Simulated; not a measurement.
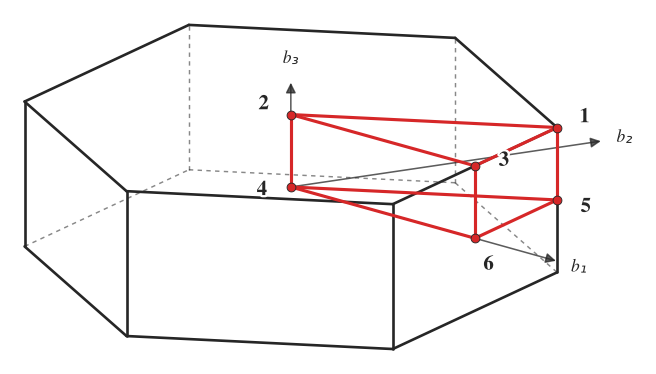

The first Brillouin zone of a primitive hexagonal lattice (hP; extended symbol hP2) is drawn with its special points numbered. Crystal: ReB₂, coordinates from a relaxation at fixed volume with DFT r2SCAN, scalar-relativistic, plane waves, PAW. Symmetry computed with spglib at a tolerance of 0.002 Å; standard conventional cell.

a = 2.834 Å, b = 2.834 Å, c = 7.355 Å, α = 90.00°, β = 90.00°, γ = 120.00°.

Labels and path follow the convention of Hinuma et al. (2017), as computed by seekpath; the arrows show the directions of the reciprocal primitive vectors b₁, b₂, b₃, in which coordinates are given.

Which special point is each number?

| no. | label | coordinates |
| --- | --- | --- |
| 1 | H | (1/3, 1/3, 1/2) |
| 2 | A | (0, 0, 1/2) |
| 3 | L | (1/2, 0, 1/2) |
| 4 | Γ | (0, 0, 0) |
| 5 | K | (1/3, 1/3, 0) |
| 6 | M | (1/2, 0, 0) |

Time and hardware: a run of the r2SCAN fixed-volume relaxation behind this (6 atoms in its input) took 70 s (wall time) on one thread of Arm Neoverse V2. The host was shared, and the program was a development build.
